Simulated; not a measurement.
# Single-point calculation of Ga23P24 (part 1 of 2)

System: Ga23P24 (defect cell, 47 atoms in the cell).
Method: DFT PBE, scalar-relativistic, plane waves, PAW, spin-polarised.

The structure derives from a Materials Project entry.

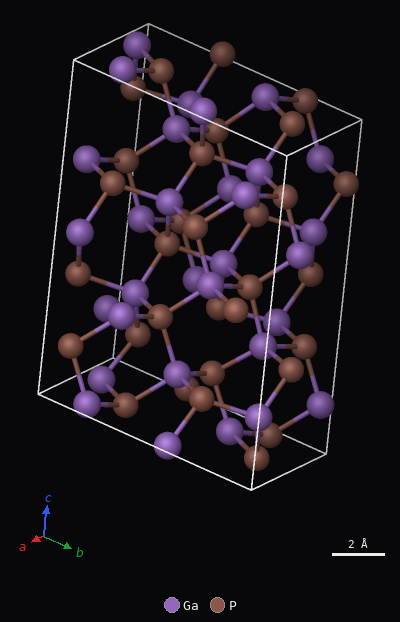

Figure 1. The structure as given in the input (ball-and-stick view of the cell of the calculation, seen slightly off an axis). An atom can appear more than once, as a periodic image.

Summary

- outcome: converged
- electrons treated: 419
- free energy: −105161.6430 eV
- Fermi energy: 6.629 eV
- gap on the k-point mesh: none (metallic)
- net moment of the cell: 1.32 μB
- integrated absolute moment: 1.39 μB
- largest force (length of the vector): 0.039 eV/Å
- hardware: 8 threads of Arm Neoverse V2, 24 GiB of memory available, shared host
- wall time: 2.9 min (CPU time 23 min)
- peak memory: 10 GiB

Notes

Notes on the run: no lower state was ruled out.

Input
```yaml
crystal:
  lattice:
    - [-5.762578, 3.327026, 6.332933]
    - [5.762578, -3.327026, 6.332933]
    - [5.762578, 9.981078, -6.332932]
  atoms:
    - { symbol: Ga, position: [0.7492808486, 0.9177386098, 0.1670425794] }
    - { symbol: Ga, position: [0.5747727849, 0.2513510287, 0.3279773953], spin: 0.01 }
    - { symbol: Ga, position: [0.0853903774, 0.7427338381, 0.3294238137], spin: 0.01 }
    - { symbol: Ga, position: [0.9158677817, 0.0832898307, 0.4984977085] }
    - { symbol: Ga, position: [0.4121357362, 0.5806207937, 0.4931703162] }
    - { symbol: Ga, position: [0.2502798954, 0.9165195844, 0.666539625] }
    - { symbol: Ga, position: [0.7506597383, 0.4168692239, 0.6672432939] }
    - { symbol: Ga, position: [0.5844928469, 0.751717966, 0.8355614575] }
    - { symbol: Ga, position: [0.0859687615, 0.2543081513, 0.8408481656] }
    - { symbol: Ga, position: [0.9229857964, 0.5796990238, 0.004322993], spin: 0.01 }
    - { symbol: Ga, position: [0.4137201764, 0.0901009768, 0.0060345672], spin: 0.01 }
    - { symbol: Ga, position: [0.1710934333, 0.0052986465, 0.166867051] }
    - { symbol: Ga, position: [0.6559899526, 0.5039758222, 0.1668834542] }
    - { symbol: Ga, position: [0.4961971477, 0.8235604836, 0.3257712276] }
    - { symbol: Ga, position: [0.0042538488, 0.3376240188, 0.3315333019] }
    - { symbol: Ga, position: [0.8327252272, 0.6656494742, 0.4987859583] }
    - { symbol: Ga, position: [0.3337358447, 0.1655515585, 0.4994297814] }
    - { symbol: Ga, position: [0.167741947, 0.4999494543, 0.6671681244] }
    - { symbol: Ga, position: [0.66750503, -0.000281885, 0.6667652342] }
    - { symbol: Ga, position: [0.5008840998, 0.3336264358, 0.8351055188] }
    - { symbol: Ga, position: [0.0013572817, 0.8329414889, 0.8344403538] }
    - { symbol: Ga, position: [0.8397263587, 0.173069554, 0.0022896039] }
    - { symbol: Ga, position: [0.3373933527, 0.6647390387, 0.0079986787] }
    - { symbol: P, position: [0.4153274686, 0.5830713478, 0.1667934184], spin: 0.04 }
    - { symbol: P, position: [0.9367341881, 0.1028042811, 0.1669227455], spin: 0.01 }
    - { symbol: P, position: [0.7701176049, 0.4363648559, 0.3317337591], spin: 0.01 }
    - { symbol: P, position: [0.2704032141, 0.9361702461, 0.3319314205], spin: 0.01 }
    - { symbol: P, position: [0.1036229166, 0.2709433395, 0.4986303106], spin: 0.01 }
    - { symbol: P, position: [0.6028921358, 0.7704944818, 0.4985632938] }
    - { symbol: P, position: [0.4375931128, 0.1041825771, 0.6671468973] }
    - { symbol: P, position: [0.9373588922, 0.6039548765, 0.6666251445] }
    - { symbol: P, position: [0.7720289711, 0.9391656731, 0.835292846], spin: 0.01 }
    - { symbol: P, position: [0.2713671893, 0.4387502739, 0.8352855078] }
    - { symbol: P, position: [0.1052848785, 0.7709288495, 0.0019138132], spin: 0.01 }
    - { symbol: P, position: [0.6052424929, 0.271314367, 0.0021690958], spin: 0.01 }
    - { symbol: P, position: [0.3401648707, 0.208435897, 0.1670323187], spin: 0.13 }
    - { symbol: P, position: [0.8504107065, 0.6868966607, 0.1668477748] }
    - { symbol: P, position: [0.6819308361, 0.0204133836, 0.3319627556], spin: 0.02 }
    - { symbol: P, position: [0.1910500373, 0.5097715102, 0.3179838862], spin: 0.14 }
    - { symbol: P, position: [0.0211696747, 0.8512773448, 0.4977254284], spin: 0.02 }
    - { symbol: P, position: [0.5205172116, 0.3537776439, 0.4997689797] }
    - { symbol: P, position: [0.3545491587, 0.6856810177, 0.6649209029], spin: 0.02 }
    - { symbol: P, position: [0.8565854869, 0.1877250258, 0.6690846719], spin: 0.02 }
    - { symbol: P, position: [0.6903462179, 0.520275562, 0.8360558314], spin: 0.02 }
    - { symbol: P, position: [0.1878487904, 0.0207850741, 0.8341013293] }
    - { symbol: P, position: [0.0405111925, 0.3583300828, 0.0159866287], spin: 0.14 }
    - { symbol: P, position: [0.517181934, 0.8553927097, 0.0020531488], spin: 0.02 }
magnetization:
  spin_polarized: true
basis:
  ecutwfc: 420
  fft_grid_basis: typed
kpoints:
  mp_grid: { grid: [2, 2, 2] }
hamiltonian:
  xc: pbe
  pseudopotentials: { kind: paw }
scf:
  occupations: { method: gaussian, width: 0.05 }
  n_extra_bands: 17
output:
  forces: true
  stress: false
  eigenvalues: true
  bader: false
  write_density: false
  volumetric_format: npy
  populations: true
  band_densities:
    - { e_range: [-0.25, 0.25] }
    - { e_range: [-1.2, 0.0] }
    - { e_range: [0.0, 1.2] }
  dos:
    e_range: [-30, 8]
    de: 0.02
    method: { smearing: { sigma: 0.03, scheme: gaussian } }
    projected: { site_lists: { Ga: [Ga], P: [P] } }
checkpoint:
  read: start.run
  write: ck
  compress: false
  write_wavefunctions: false
  write_every: 100000
```

Command:
```bash
dft run input.yaml --threads 8 --pin off --max-ram 16384MiB --backend cpu --events-out ev --progress --plain --runs-dir out
```

Log
```
Warning: the band count 227 (scf.n_extra_bands) hosts the net moment |M| = 0.6800 μB (N_el = 419) but caps the reachable moment at 2·n_bands − N_el = 35.0000 μB, below the 257 bands that the automatic rule leaves for it — a moment growing past the seed, or the majority channel's smearing tail, pins there with fewer empty majority states than that count leaves; raise or omit scf.n_extra_bands unless the cap is intended
Warning: checkpoint.read: spin seed differs: saved f90d7576564a…, current d47ec909ca5b…; the loaded state replaces the seed-built initial guess (but the starting_ns of a DFT+U solve that opens without the state's occupation matrices), so the run may converge into the producing seed's basin, or, where the symmetry group that follows from this deck's starting moments and starting_ns does not hold the saved magnetisation, lose that magnetisation at its first build. Where atoms have moved since the state was saved, this difference can also decide whether moments are moved with them. A self-consistent run of this deck without the state starts from its starting moments and, under a DFT+U term, its starting_ns
scf.n_extra_bands = 17 over 210 filled bands (N_el = 419.0): the run solves 227 bands
Engine: dft, aarch64-unknown-linux-gnu
Pseudopotentials: kind: paw
Pseudopotential: Ga, paw, valence charge 13, recommended cutoff 420 eV (normal), Ga.paw
Pseudopotential: P, paw, valence charge 5, recommended cutoff 420 eV (normal), P.paw
Functional definition: PBE
  parameter kappa = 0.804
  parameter beta = 0.06672455060314922
  exchange = pbe_x(kappa = kappa, mu = beta*pi^2/3)
  correlation = pbe_c(beta = beta)
Crystal: 47 atoms, lattice volume = 971.332 Å³
Basis set: ecut = 420 eV, 18977 PW (Γ), exchange–correlation on 128×128×180 points (8 copies of the dense FFT grid, shifted against one another)
Bands: 227, of which v1, the nominal top of the filled ones, is band 210 counted from 1 (209 counted from 0)
Symmetry: 1 space group operations
Space group: P1 (ITA 1), of the structure as read, at distance tolerance 9.9e-5 Å
Magnetic group: BNS 1.1 (UNI 1), of the structure as read, at distance tolerance 9.9e-5 Å
k-points: 8
Non-local potential: Ga, projectors of the file, l = 0: 2, l = 1: 2, l = 2: 3, l = 3: 1
Non-local potential: P, projectors of the file, l = 0: 2, l = 1: 2, l = 2: 2
PAW form: soft (Blöchl's): semilocal exchange-correlation on the pseudo side does not see the compensation charge
PAW one-centre angular grid: Ga, 590 points (default); XC on 64 Gauss nodes
PAW one-centre angular grid: P, 110 points (default); XC on 64 Gauss nodes
Initial density: read from a saved state, or passed on in memory by an earlier SCF of this step, an earlier step, the calling program or the single point that the run made first
Stability of the state it starts from, as read at its close in the collinear treatment: not read negative (Ritz values of 1 − χ₀K, real part plus size of imaginary part, from 0.61 to 0.69, by its mixing steps under no symmetry); its run was given moments
Starting moments: Σ|m| = 0.68 μB on 21 of 47 sites; this step starts from the density that it was given
Initial wavefunctions: pseudopotential atomic-orbital guess
Functional: x = pbe(κ = 0.804, μ = 0.2195149727645171), c = pbe(β = 0.06672455060314922)
iter 1 solved again at ethr=3.12e-7 eV; its pass at ethr=3.10e-3 eV (dr2=1.31e-3 eV) is discarded
SCF iter   1: F=—  HF=-105161.643134 eV  |F-HF|=—  |Δ(HF+E_count)|=         —  Δρ=6.76e-7 (↑6.76e-7 ↓6.56e-7)  dr2=3.06e-8  dr2_m=2.94e-10  M=1.322 μB ∫|m|=1.385 μB  β_m=0.30  ethr=3.12e-7  ⟨swp⟩=4.1  Hψ=27383  notcnv=0
eigensolver tolerance schedule: the retry pair's looser diagonalisation over-reported the residual by 42761.67 of it (diagonalisation noise at an unbounded share of the residual, at the tolerance the schedule requests for it); recorded, not acted on — ethr = c·dr2/N_el stays at c = 1.0e-1
preconditioner: auto → Resta (q_TF=auto, 2.372 Å⁻¹)  ε∞=4.8  [insulator: Δε(μ)=0.062 eV  Ē_g=12.577 eV  σ=0.050 eV  W_gap=0.53  n_scr=204 (ndim 8)  ℏωp=24.4 eV  f_vac=0.018  D(μ)=8.94/eV (n_scr^D=32)  ε∞_Penn≈4.8]
spin=Collinear: Resta preconditioning applied to the charge; magnetization (m = ρ↑ − ρ↓) channel mixes plain (no charge-response kernel on spin).
SCF iter   2: F=—  HF=-105161.642967 eV  |F-HF|=—  |Δ(HF+E_count)|=   1.67e-4  Δρ=3.29e-7 (↑2.87e-7 ↓3.29e-7)  dr2=7.27e-9  dr2_m=2.48e-10  M=1.322 μB ∫|m|=1.385 μB  β_m=0.30  ethr=7.30e-12  ⟨swp⟩=10.2  Hψ=18381  notcnv=0
SCF iter   3: F=-105161.642967 eV  HF=-105161.642967 eV  |F-HF|=4.51e-10  |Δ(HF+E_count)|=  4.22e-10  Δρ=2.49e-7 (↑2.17e-7 ↓2.49e-7)  dr2=3.22e-9  dr2_m=1.87e-10  M=1.322 μB ∫|m|=1.385 μB  ethr=1.74e-12  ⟨swp⟩=1.0  Hψ=10696  notcnv=0
SCF 1 converged in 3 iterations: F = -105161.642967 eV  dr2 = 3.22e-9
  greatest PAW one-centre occupation: 0.994 electrons in one spin orbital (limit 2), on the Ga atom at site 9 (counted from 0), in its partial waves of l = 2
NSCF: frozen V_eff on 8 k-points
SCF converged after 3 iterations
Magnetization: 1.3223 μB (210.1612 up, 208.8388 down)
Absolute magnetization: 1.3872 μB (∫|ρ↑−ρ↓|, with the PAW one-centre terms)
Spin contamination: 0.0198 ħ² per cell (⟨S²⟩ above its minimum at these occupations)
Per-site moments (μB) at R_I (Å): [(0.0007196095710149956, 0.9719840027583295), (0.005955396836669868, 0.9772648407120076), (0.005264917915482058, 0.9753943768210886), (0.004501608925098598, 0.9803469289620276), (0.004410612970537253, 0.9769051469717871), (0.0009133166768859093, 0.9756081363905452), (0.0009137552167411101, 0.9757542269892028), (0.004461990826833308, 0.9802859002740777), (0.004469581348834861, 0.9769088384776727), (0.005235868261908568, 0.9757713877507779), (0.005919151084391497, 0.9774603271728338), (0.0017534407160535754, 0.9763898069780103), (0.003866358926319749, 0.973780263279268), (0.0022797376687309274, 0.9711470433720645), (0.003317981316053362, 0.9760349818782987), (-0.00023080475936131272, 0.9728266001250068), (0.00025201440370708605, 0.9738882742527383), (0.00035413813076371826, 0.9749224394196686), (0.0003500985204224347, 0.9748845741727912), (-0.00022412442848755717, 0.9730175706887075), (0.00024624751157445413, 0.9739144227174489), (0.00329467510185611, 0.975806561455765), (0.002295313496948526, 0.9706162045685518), (0.04140548472495396, 0.9706162045685518), (0.007019601744627189, 0.9734796723356237), (0.007400505957065575, 0.9728266001250068), (0.005884954158657988, 0.9740795869256519), (0.007090496849026523, 0.9760935126834318), (0.0045018743663207605, 0.9747304981388915), (0.000715919080290613, 0.9738882742527383), (0.0007087901868097066, 0.9739144227174489), (0.007036937212428128, 0.9762675093550413), (0.004532805730372183, 0.9744657534060486), (0.005873764712890674, 0.9741447815309761), (0.0073076727643413865, 0.9730175706887075), (0.13020780722223663, 0.9763898069780103), (0.002344611631022628, 0.9719840027583295), (0.021584146842418998, 0.973213156718039), (0.14452478898796536, 0.9760349818782987), (0.02243851509071453, 0.9767112966643298), (0.003759707292563728, 0.9757542269892028), (0.01979329621378873, 0.9760336341343484), (0.01968481007751918, 0.97604005133897), (0.02213565498161555, 0.9766768944170564), (0.003828029572687909, 0.9756081363905452), (0.142106355487172, 0.975806561455765), (0.021588145501208435, 0.9729938874319148)]
Free energy (F): -105161.642967 eV
Harris-Foulkes:  -105161.642967 eV  (|F-HF|=4.51e-10)
Internal energy: -105161.631796 eV  (E = F + TS)
E sigma→0 (E₀):  -105161.637382 eV
Entropy (-TS):   -0.011171 eV (-0.238 meV/atom)
Fermi energy:    6.629450 eV
--- Per-component energies (eV) ---
  E_band       = -1438.071147
  E_kinetic    = 4336.011609
  E_local      = -51530.981932  (includes V_loc(G=0)·N_el)
  E_nonlocal   = 10585.097975
  E_hartree    = 23800.606950
  E_xc         = -3059.377135
  E_vxc        = -2785.170870  (∫ρ·V_xc dr)
  E_paw        = -59411.328046  (= ΣΔE_a)
  E_vpaw       = -9644.241177  (= ΣTr[D̂ρ^β])
  E_aug_tail   = -0.002402  (compensation charges beyond the density's cutoff)
  E_ewald      = -29881.658815
  E_smearing   = -0.011171  (= −TS)
  E_closure    = 0.000000  (closes the sum)
  Σ components = -105161.642967   (vs F -105161.642967, Δ=0.00e0)
--- Forces (eV/Å), atoms counted from 1 ---
  atom   1  Ga     0.00411655    -0.00222404     0.01090310
  atom   2  Ga    -0.00109685     0.02674527     0.00846985
  atom   3  Ga     0.00821542     0.00466980     0.00418200
  atom   4  Ga    -0.00179400     0.00286949     0.00741064
  atom   5  Ga     0.00196875     0.01559875     0.00355169
  atom   6  Ga    -0.00561397    -0.00124196     0.00306598
  atom   7  Ga     0.00176254     0.00457815     0.00248154
  atom   8  Ga    -0.00765286    -0.00722200     0.00805655
  atom   9  Ga    -0.03154966    -0.01854362     0.01386296
  atom  10  Ga     0.00474509    -0.00946131     0.00351062
  atom  11  Ga    -0.01889837    -0.01328414     0.01018221
  atom  12  Ga     0.00319905     0.00080945    -0.01294853
  atom  13  Ga     0.00338983    -0.00193978     0.01270348
  atom  14  Ga     0.00038858    -0.00234747     0.01027011
  atom  15  Ga     0.01003291     0.00616443     0.00104573
  atom  16  Ga     0.00424716    -0.00319053    -0.00361494
  atom  17  Ga     0.00135121    -0.00260622     0.00136390
  atom  18  Ga     0.00226701    -0.00183268     0.00084940
  atom  19  Ga     0.00193313    -0.00107325    -0.00123057
  atom  20  Ga     0.00035761    -0.00163394    -0.00303160
  atom  21  Ga     0.00515947    -0.00208364    -0.00062687
  atom  22  Ga    -0.00143534    -0.00945797    -0.00821884
  atom  23  Ga     0.00193405    -0.00562379     0.01197620
  atom  24  P     -0.00697489     0.01788998     0.00621718
  atom  25  P     -0.00756699     0.00417479    -0.00402303
  atom  26  P     -0.00738389     0.00283994    -0.00657871
  atom  27  P     -0.00091107     0.00106423    -0.00246560
  atom  28  P     -0.00255329    -0.00535729    -0.00517727
  atom  29  P     -0.00557756    -0.00326217    -0.00273996
  atom  30  P      0.00288442     0.00421872    -0.00346384
  atom  31  P     -0.00045197     0.00140097    -0.00585022
  atom  32  P      0.00227654     0.00067688    -0.00260437
  atom  33  P      0.00817724     0.00286568    -0.01056089
  atom  34  P     -0.00446667    -0.00049467     0.00824318
  atom  35  P     -0.00759199     0.00172078     0.00680695
  atom  36  P      0.00295819    -0.01411378    -0.00587337
  atom  37  P     -0.01221885     0.00586036    -0.01792818
  atom  38  P      0.00426306    -0.00996608    -0.00286346
  atom  39  P     -0.00698892    -0.00634168    -0.00764318
  atom  40  P      0.00067870     0.00633569     0.00084137
  atom  41  P     -0.00519123    -0.00986567     0.00233578
  atom  42  P     -0.00294877    -0.00221828    -0.00764445
  atom  43  P      0.00183777     0.00456946    -0.00613913
  atom  44  P     -0.00340836     0.00424480     0.00286866
  atom  45  P      0.01530042     0.00688451     0.00031854
  atom  46  P      0.03245570     0.01330342    -0.00894175
  atom  47  P      0.01637390    -0.00409822    -0.01134934
  max |Σ_I F_I| component: 1.39e-6 eV/Å
--- Band table (eV; the first three rows and the last of 16) ---
```
